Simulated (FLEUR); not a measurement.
## A series of single points on NbB₂

System: NbB₂ (P6/mmm, 3 atoms in the cell).
Method: Kohn-Sham DFT of a periodic cell, PBEsol, all-electron, no spin polarisation (FLEUR MaX-R8.1 (later development tree)).

The 7 runs differ only in the geometry, by an even scaling of the cell at fixed fractional positions. The structure derives from an entry of the Crystallography Open Database.

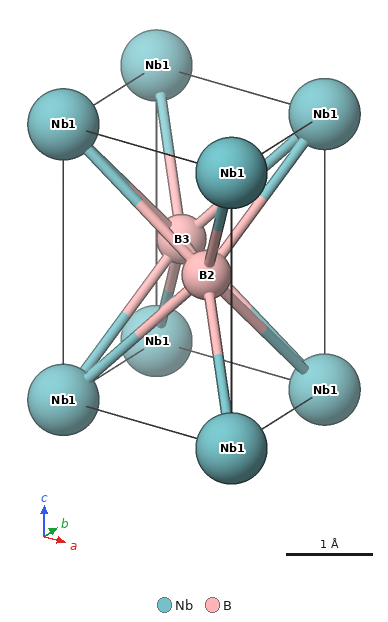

Figure 1. The structure of run 4 (ball-and-stick view of the cell of the calculation, seen slightly off an axis; atoms are numbered from 1 in the order of the input). An atom can appear more than once, as a periodic image.

### Input of run 4
```
<?xml version="1.0" encoding="UTF-8" standalone="no"?>
<fleurInput fleurInputVersion="0.39">
   <comment>
      NbB2                                                                                                
   </comment>
   <calculationSetup>
      <cutoffs Kmax="4.77" Gmax="14.8" GmaxXC="14.8" numbands="0"/>
      <scfLoop itmax="60" minDistance="0.00001" maxIterBroyd="15" imix="Anderson" alpha="0.05" precondParam="0.0" spinf="2.0" sdNocoIR="T"/>
      <coreElectrons ctail="T" frcor="F" kcrel="0" coretail_lmax="0"/>
      <xcFunctional name="PBEs" relativisticCorrections="F"/>
      <magnetism jspins="1"/>
      <soc l_soc="F" theta="0.0" phi="0.0" spav="F"/>
      <expertModes spex="0" secvar="F"/>
      <geometryOptimization l_f="T" forcealpha="1.0" forcemix="BFGS" epsdisp="0.0005" epsforce="0.0002"/>
      <ldaU l_linMix="F" mixParam="0.05" spinf="1.0"/>
   </calculationSetup>
   <cell>
      <bzIntegration valenceElectrons="19.0" mode="hist" fermiSmearingEnergy="0.00183747">
         <kPointListSelection listName="default-1"/>
         <!-- k-points included here -->
         <xi:include xmlns:xi="http://www.w3.org/2001/XInclude" href="kpts.xml"> </xi:include>
      </bzIntegration>
      <!-- symmetry operations included here -->
      <xi:include xmlns:xi="http://www.w3.org/2001/XInclude" href="sym.xml"> </xi:include>
      <bulkLattice scale="1.0">
         <bravaisMatrix>
            <row-1>    5.8316948205155992     0.0000000000000000     0.0000000000000000</row-1>
            <row-2>   -2.9158474102577996     5.0503958617247457     0.0000000000000000</row-2>
            <row-3>    0.0000000000000000     0.0000000000000000     6.2474345679275993</row-3>
         </bravaisMatrix>
      </bulkLattice>
   </cell>
   <atomSpecies>
      <species name="Niobium (Nb)" element="Nb" atomicNumber="41">
         <mtSphere radius="2.61" gridPoints="879" logIncrement="0.015"/>
         <atomicCutoffs lmax="10" lnonsphr="10"/>
         <electronConfig flipSpins="F">
            <coreConfig>(1s1/2) (2s1/2) (2p1/2) (2p3/2) (3s1/2) (3p1/2) (3p3/2) (3d3/2) (3d5/2)</coreConfig>
            <valenceConfig>(4s1/2) (4p1/2) (4p3/2) (5s1/2) (4d3/2) (4d5/2)</valenceConfig>
            <stateOccupation state="(5s1/2)" spinUp="0.500000" spinDown="0.500000"/>
            <stateOccupation state="(4d3/2)" spinUp="0.800000" spinDown="0.800000"/>
            <stateOccupation state="(4d5/2)" spinUp="1.200000" spinDown="1.200000"/>
         </electronConfig>
         <energyParameters s="5" p="5" d="4" f="4"/>
         <lo type="SCLO" l="0" n="4" eDeriv="0"/>
         <lo type="SCLO" l="1" n="4" eDeriv="0"/>
         <lo type="SCLO" l="1" n="4" eDeriv="1"/>
         <lo type="SCLO" l="2" n="4" eDeriv="2"/>
         <lo type="SCLO" l="3" n="4" eDeriv="2"/>
      </species>
      <species name="Boron (B)" element="B" atomicNumber="5">
         <mtSphere radius="1.51" gridPoints="517" logIncrement="0.02"/>
         <atomicCutoffs lmax="8" lnonsphr="8"/>
         <electronConfig flipSpins="F">
            <coreConfig>(1s1/2)</coreConfig>
            <valenceConfig>(2s1/2) (2p1/2) (2p3/2)</valenceConfig>
            <stateOccupation state="(2p1/2)" spinUp="0.166667" spinDown="0.166667"/>
            <stateOccupation state="(2p3/2)" spinUp="0.333333" spinDown="0.333333"/>
         </electronConfig>
         <energyParameters s="2" p="2" d="3" f="4"/>
         <lo type="SCLO" l="0" n="2" eDeriv="2"/>
         <lo type="SCLO" l="1" n="2" eDeriv="2"/>
         <lo type="SCLO" l="2" n="3" eDeriv="2"/>
      </species>
   </atomSpecies>
   <atomGroups>
      <atomGroup species="Niobium (Nb)">
         <relPos label="                   1">.0000000000 .0000000000 .0000000000</relPos>
         <force calculate="T" relaxXYZ="TTT"/>
      </atomGroup>
      <atomGroup species="Boron (B)">
         <relPos label="                   2">-1.000/3.000 1.000/3.000 1.000/2.000</relPos>
         <relPos label="                   3">1.000/3.000 -1.000/3.000 1.000/2.000</relPos>
         <force calculate="T" relaxXYZ="TTT"/>
      </atomGroup>
   </atomGroups>
   <output dos="F" band="F" slice="F">
      <checks vchk="F" cdinf="F"/>
      <bandDOS minEnergy="-.5*Htr" maxEnergy="0.5*Htr" sigma="0.015" storeEVData="T"/>
      <vacuumDOS vacdos="F" integ="F" star="F" nstars="0" locx1="0.0" locy1="0.0" locx2="0.0" locy2="0.0" nstm="0" tworkf="0.0"/>
      <unfoldingBand unfoldBand="F" supercellX="1" supercellY="1" supercellZ="1"/>
      <plotting iplot="0" polar="F">
         <plot TwoD="T" vec1="  1.0  0.0  0.0" vec2="  0.0  1.0  0.0" vec3="  0.0  0.0  1.0" zero="  0.0  0.0  0.0" file="plot"/>
      </plotting>
      <chargeDensitySlicing numkpt="0" minEigenval="0.0" maxEigenval="0.0" nnne="0" pallst="F"/>
      <specialOutput eonly="F"/>
      <moessbauerParams electricFieldGradient="T" isomerShift="T" coreHyperfine="T" valenceHyperfine="T"/>
      <magneticCircularDichroism mcd="F" energyLo="-10.0" energyUp="0.0"/>
   </output>
  <!-- We include the file relax.xml here to enable relaxations (see documentation) -->
  <xi:include xmlns:xi="http://www.w3.org/2001/XInclude" href="relax.xml"> <xi:fallback/> </xi:include>
</fleurInput>
```

Command:
```bash
inpgen -f crystal.txt -profile fastHighL; mpirun -n 4 fleur_MPI -pe_per_kpt 1
```

Run 2 has the same physical settings and fractional positions; its lattice vectors (Å) are:
```
   3.044292    0.000000    0.000000
  -1.522146    2.636434    0.000000
   0.000000    0.000000    3.261319
```

### Results, with one run withheld

| run | volume per atom (Å³) | free energy per atom, from the lowest run given (meV) |
| --- | --- | --- |
| 1 | 8.543 | 35.92 |
| 2 | 8.725 | ? |
| 3 | 8.907 | 4.08 |
| 4 | 9.089 | 0.00 |
| 5 | 9.271 | 2.81 |
| 6 | 9.452 | 11.88 |
| 7 | 9.634 | 26.60 |

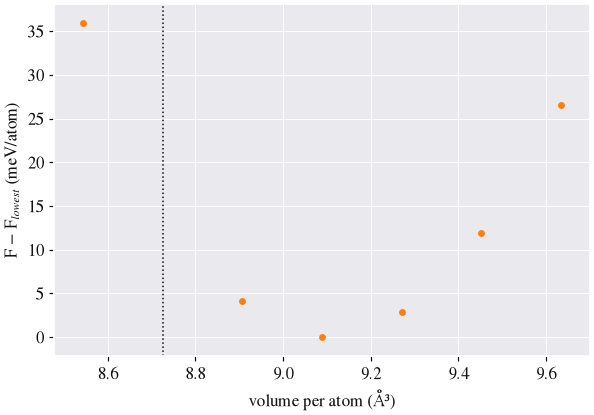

Figure 2. Free energy per atom of the runs given; the dotted line marks run 2.

Estimate the energy of run 2 from the others.

A cubic polynomial in V^(−2/3) (the Birch–Murnaghan form), fitted to the 6 runs given, misses them by at most 0.02 meV per atom. With x = V^(−2/3) − 0.22880 Å⁻², it reads F = 0.10251 − 427.09 x + 3.6675e+05 x² − 57647 x³ (meV per atom). At run 2 it gives 15.78 meV per atom, and the run itself gives 15.77. The fit has its minimum at 9.102 Å³ per atom, where V d²F/dV² gives 302 GPa. Cell shape and fractional positions are held, so this is the stiffness under even scaling; the relaxed bulk modulus wasn't computed.

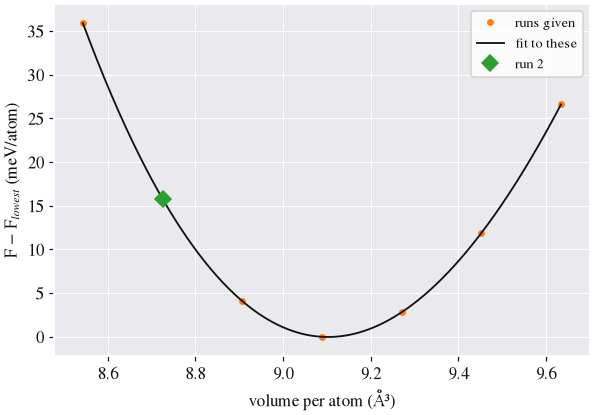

Figure 3. The fit and the withheld run.

### Output (run 2)
```
Welcome to FLEUR        (www.flapw.de)
      MaX-Release 8.1          (www.max-centre.eu)

 ========== k-point set info ==========
 Selected k-point list: default-1
 k-point list type: mesh
 10 x 10 x 8
 Number of k points: 70

 ------------Calculation Setup---------------------------
 Number of MPI-tasks      :            4
 Number of PE/node        :            4
 Number of OMP-threads    :            1
 Using exactly            1  PE per kpt
 k-points in parallel     :            4
 pe's per k-point         :            1
 No of k-point loops      :           17
 Info/Warning             : your k-point parallelism is not fully load-balanced
 Using exactly            1  PE per kpt
 Using exactly            1  PE per kpt
 Using exactly            1  PE per kpt
 Eigenvalue solver        :       lapack
 Number of basis functions:          444
 Approximate size of matrices (H+S) per k-point:         0.003 GB
 --------------------------------------------------------

 Iteration:     1   Distance:      25.34717257 me/bohr^3

 Iteration:     2   Distance:      21.85844993 me/bohr^3

 Iteration:     3   Distance:       7.85712127 me/bohr^3

 Iteration:     4   Distance:       6.86542615 me/bohr^3

 Iteration:     5   Distance:       1.62748572 me/bohr^3

 Iteration:     6   Distance:       1.67125801 me/bohr^3

 Iteration:     7   Distance:       0.16655613 me/bohr^3

 Iteration:     8   Distance:       0.14933456 me/bohr^3

 Iteration:     9   Distance:       0.01747355 me/bohr^3

 Iteration:    10   Distance:       0.00350546 me/bohr^3

 Iteration:    11   Distance:       0.00338669 me/bohr^3

 Iteration:    12   Distance:       0.00053154 me/bohr^3

 Iteration:    13   Distance:       0.00005416 me/bohr^3

 Iteration:    14   Distance:       0.00002598 me/bohr^3

 Iteration:    15   Distance:       0.00000098 me/bohr^3

 ********************************************************************
 Run finished successfully
 Stop message:
   all done
 ********************************************************************
```

Wall-clock times with 3 atoms in the input: PBEsol equation of state (6 runs), 11 to 12 s each; PBEsol single point, 19 s. They ran on 4 MPI ranks of AMD EPYC 9R45 (Zen 5). Each time covers all that its run computed. The hosts were shared with other jobs, which can slow a run.
